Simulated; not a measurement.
# Single-point calculation of SiO$_{2}$

System: SiO$_{2}$ (6 atoms in the cell).
Method: DFT PBE, scalar-relativistic, plane waves, PAW, PAW set soft_1, no spin polarisation.

The structure derives from a Materials Project entry. Figures and captions count atoms from 1; the log counts them from 0 in places.

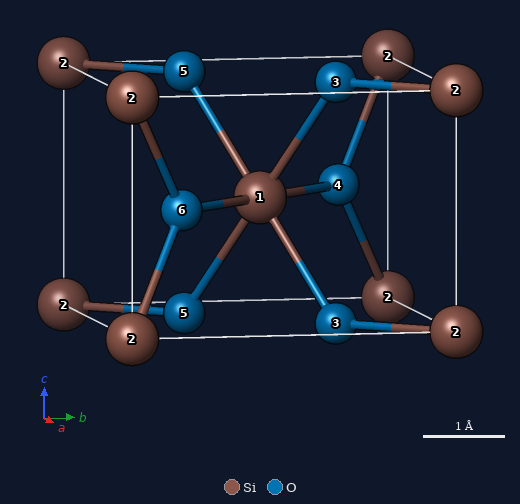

Fig. 1: The structure as given in the input (ball-and-stick view of the cell of the calculation, seen slightly off an axis; atoms are numbered from 1 in the order of the input). An atom can appear more than once, as a periodic image. Near neighbours in the periodic cell (some may lie outside the picture): Si has 6 O at 1.78 to 1.88 Å; O has 3 Si at 1.78 to 1.88 Å.

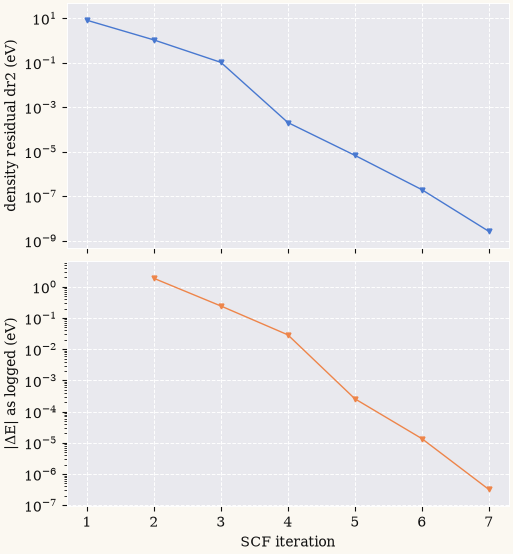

Fig. 2: Convergence of the self-consistent field: density residual dr2 and size of the energy change against the SCF iteration. The residual falls at every step.

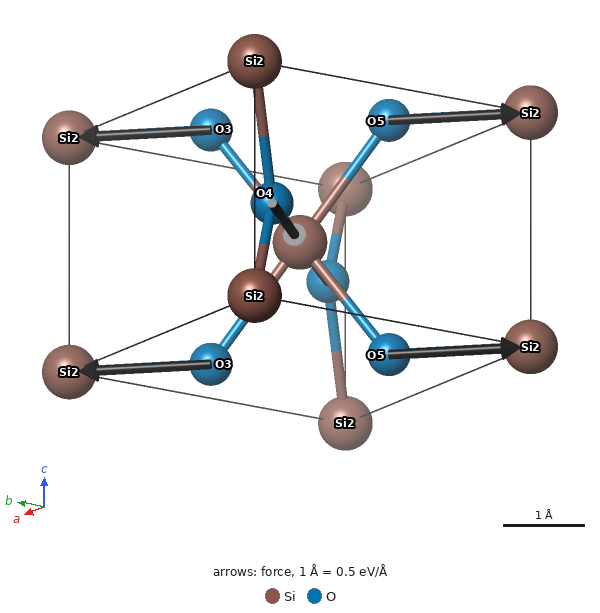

Fig. 3: Forces on the atoms as black arrows (ball-and-stick view of the cell of the calculation, seen at an oblique angle; atoms are numbered from 1 in the order of the input). The largest act on all 4 O atoms (0.84 eV/Å). The geometry is not a stationary point of this energy.

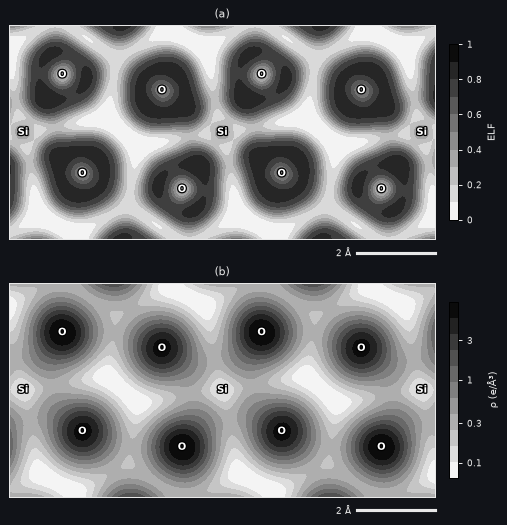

Fig. 4: (a) electron localisation function; (b) valence electron density on the (111) plane of the conventional cell. Atoms in the plane: Si and O. Si–O (1.88 Å): ρ at the midpoint is about 0.75 e/Å³; the ELF peaks at about 0.85 between the atoms, which marks a polar covalent bond. Away from the nuclei the density in this plane falls to 0.07 e/Å³ at its lowest. The plotted fields are those of the smooth pseudo-waves, so they aren't physical inside the PAW spheres.

The input that produced these results follows, with the program's output.

### The input
```yaml
crystal:
  lattice:
    - [4.1088, 0.0, 0.0]
    - [0.0, 4.1088, 0.0]
    - [0.0, 0.0, 3.0125]
  atoms:
    - { symbol: Si, position: [0.5, 0.5, 0.5] }
    - { symbol: Si, position: [0.0, 0.0, 0.0] }
    - { symbol: O, position: [0.6930127928, 0.6930127928, 0.0] }
    - { symbol: O, position: [0.1930127928, 0.8069872072, 0.5] }
    - { symbol: O, position: [0.3069872072, 0.3069872072, 0.0] }
    - { symbol: O, position: [0.8069872072, 0.1930127928, 0.5] }
basis:
  ecutwfc: 520.0
kpoints:
  mp_grid: { grid: [6, 6, 8] }
hamiltonian:
  xc: pbe
  pseudopotentials: { kind: paw, paw: { folder: soft_1 } }
scf:
  occupations: { method: gaussian, width: 0.05 }
output:
  forces: true
  stress: true
  eigenvalues: true
  write_density: true
  write_potential: true
  elf: true
  volumetric_format: npy
```

Launched with:
```bash
dft run input.yaml --threads 2 --pin off --max-ram 4096MiB --backend cpu --events-out ev --progress --plain --runs-dir out
```

### Log
```
Engine: dft, aarch64-unknown-linux-gnu
Pseudopotentials: kind: paw
Pseudopotential: Si, paw, valence charge 4, recommended cutoff 420 eV (normal), [file]
Pseudopotential: O, paw, valence charge 6, recommended cutoff 420 eV (normal), [file]
Functional definition: PBE
  parameter kappa = 0.804
  parameter beta = 0.06672455060314922
  exchange = pbe_x(kappa = kappa, mu = beta*pi^2/3)
  correlation = pbe_c(beta = beta)
Crystal: 6 atoms, lattice volume = 50.858 Å³
Basis set: ecut = 520 eV, 1387 PW (Γ), exchange–correlation on 64×64×48 points (8 copies of the dense FFT grid, shifted against one another)
Bands: 22, of which v1, the nominal top of the filled ones, is band 16 counted from 1 (15 counted from 0)
Symmetry: 16 space group operations
Space group: P42/mnm (ITA 136), of the structure as read, at distance tolerance 3.7e-5 Å
k-points: 50 of 288
Non-local potential: Si, projectors of the file, l = 0: 2, l = 1: 2, l = 2: 1
Non-local potential: O, projectors of the file, l = 0: 2, l = 1: 2, l = 2: 1
PAW form: soft (Blöchl's): semilocal exchange-correlation on the pseudo side does not see the compensation charge
PAW one-centre angular grid: Si, 110 points (default); XC on 64 Gauss nodes
PAW one-centre angular grid: O, 110 points (default); XC on 64 Gauss nodes
Initial density: superposition of atomic densities (chi_scale 0.1, normalization cell, long waves kept (reshape's long-wave potential 0.00 eV rms))
Initial wavefunctions: pseudopotential atomic-orbital guess
Functional: x = pbe(κ = 0.804, μ = 0.2195149727645171), c = pbe(β = 0.06672455060314922)
SCF iter   1: F=—  HF=-3548.182079 eV  |F-HF|=—  |Δ(HF+E_count)|=         —  Δρ=1.35e-1  dr2=8.05e0  ethr=3.10e-3  ⟨swp⟩=6.1  Hψ=5917  notcnv=0
preconditioner: auto → none  [insulator: Δε(μ)=4.925 eV  Ē_g=17.792 eV  σ=0.050 eV  W_gap=1.00  n_scr=10 (ndim 8)  ℏωp=29.5 eV  f_vac=0.000  D(μ)=0.00/eV (n_scr^D=0)  ε∞_Penn≈3.7]
SCF iter   2: F=—  HF=-3546.308797 eV  |F-HF|=—  |Δ(HF+E_count)|=    1.87e0  Δρ=7.08e-2  dr2=1.05e0  ethr=3.10e-3  ⟨swp⟩=3.3  Hψ=2848  notcnv=0  defer=85
SCF iter   3: F=—  HF=-3546.065727 eV  |F-HF|=—  |Δ(HF+E_count)|=   2.43e-1  Δρ=2.41e-2  dr2=1.03e-1  ethr=3.10e-3  ⟨swp⟩=2.5  Hψ=2161  notcnv=0  defer=84
SCF iter   4: F=—  HF=-3546.094661 eV  |F-HF|=—  |Δ(HF+E_count)|=   2.89e-2  Δρ=9.85e-4  dr2=2.04e-4  ethr=3.22e-4  ⟨swp⟩=2.8  Hψ=1642  notcnv=0  defer=84
SCF iter   5: F=—  HF=-3546.094920 eV  |F-HF|=—  |Δ(HF+E_count)|=   2.59e-4  Δρ=1.98e-4  dr2=6.86e-6  ethr=6.37e-7  ⟨swp⟩=2.0  Hψ=1780  notcnv=0  defer=84
SCF iter   6: F=—  HF=-3546.094934 eV  |F-HF|=—  |Δ(HF+E_count)|=   1.37e-5  Δρ=3.44e-5  dr2=1.97e-7  ethr=2.14e-8  ⟨swp⟩=2.0  Hψ=1694  notcnv=0  defer=84
SCF iter   7: F=-3546.094934 eV  HF=-3546.094934 eV  |F-HF|=3.42e-9  |Δ(HF+E_count)|=   3.22e-7  Δρ=4.10e-6  dr2=2.64e-9  ethr=3.13e-10  ⟨swp⟩=14.5  Hψ=8627  notcnv=0
SCF 1 converged in 7 iterations: F = -3546.094934 eV  dr2 = 2.64e-9
  greatest PAW one-centre occupation: 0.858 electrons in one spin orbital (limit 2), on the O atom at site 5 (counted from 0), in its partial waves of l = 0
SCF converged after 7 iterations
Free energy (F): -3546.094934 eV
Harris-Foulkes:  -3546.094934 eV  (|F-HF|=3.42e-9)
Internal energy: -3546.094934 eV  (E = F + TS)
E sigma→0 (E₀):  -3546.094934 eV
Fermi energy:    10.982814 eV
--- Per-component energies (eV) ---
  E_band       = 40.743427
  E_kinetic    = 772.667789
  E_local      = -1244.988911  (includes V_loc(G=0)·N_el)
  E_nonlocal   = 247.308524
  E_hartree    = 454.905944
  E_xc         = -401.429741
  E_vxc        = -464.826025  (∫ρ·V_xc dr)
  E_paw        = -1675.829058  (= ΣΔE_a)
  E_vpaw       = -179.229989  (= ΣTr[D̂ρ^β])
  E_aug_tail   = 0.000865  (compensation charges beyond the density's cutoff)
  E_ewald      = -1698.730346
  E_smearing   = -0.000000  (= −TS)
  E_closure    = 0.000000  (closes the sum)
  Σ components = -3546.094934   (vs F -3546.094934, Δ=0.00e0)
--- Forces (eV/Å), atoms counted from 1 ---
  atom   1  Si     0.00000000    -0.00000000     0.00000000
  atom   2  Si    -0.00000000    -0.00000000    -0.00000000
  atom   3  O      0.59290177     0.59290177    -0.00000000
  atom   4  O      0.59290177    -0.59290177    -0.00000000
  atom   5  O     -0.59290177    -0.59290177     0.00000000
  atom   6  O     -0.59290177     0.59290177     0.00000000
  max |Σ_I F_I| component: 1.11e-16 eV/Å
--- Stress (GPa, compression-positive) ---
       -0.098900       0.000000       0.000000
        0.000000      -0.098900       0.000000
        0.000000       0.000000     -48.465214
  P = ⅓ Tr σ = -16.2210 GPa (-162.210 kbar)
--- Band table (eV; the first three rows and the last of 50) ---
  k-point 0: bands = ["-12.2428", "-8.8079", "-8.8079", "-8.4915", "-0.9592", "3.0419", "3.8738", "4.0821", "4.0821", "4.7127", "6.0439", "6.0439", "6.5881", "8.5869", "8.5869", "9.1813", "12.7844", "13.9652", "15.4773", "15.4773", "18.4743", "20.5122"]
  k-point 1: bands = ["-12.0890", "-8.7546", "-8.7546", "-8.5682", "-0.9434", "2.9073", "4.0464", "4.2091", "4.2091", "4.2899", "5.5626", "5.5626", "6.0772", "8.4433", "8.4433", "8.9593", "13.6142", "14.7090", "16.2187", "16.2187", "18.1841", "21.1653"]
  k-point 2: bands = ["-11.6448", "-8.8483", "-8.6212", "-8.6212", "-0.8416", "2.8037", "3.0765", "4.5409", "4.5409", "4.5506", "4.6148", "4.6148", "5.2568", "8.0106", "8.0106", "8.3247", "15.2078", "16.3952", "17.9447", "17.9447", "18.1774", "22.3421"]
  k-point 49: bands = ["-9.7431", "-9.7431", "-8.7083", "-8.7083", "-0.9918", "-0.9918", "1.8447", "1.8447", "5.5451", "5.5451", "5.5621", "5.5621", "8.0548", "8.0548", "8.1006", "8.1006", "15.7191", "15.7191", "20.1565", "20.1565", "20.3717", "20.3717"]
```

### Results in brief

| quantity | value |
| --- | --- |
| outcome | converged |
| space group (tolerance 0.01 Å) | P4₂/mnm (136) |
| electrons treated | 32 |
| free energy | −3546.0949 eV |
| Fermi energy | 10.983 eV |
| gap on the k-point mesh | 3.60 eV |
| pressure | −16.22 GPa |
| largest force (length of the vector) | 0.838 eV/Å |
| hardware | 2 threads of Arm Neoverse N1, 98 GiB of memory available, shared host |
| wall time | 5.7 s (CPU time 11 s) |
| peak memory | 0.34 GiB |
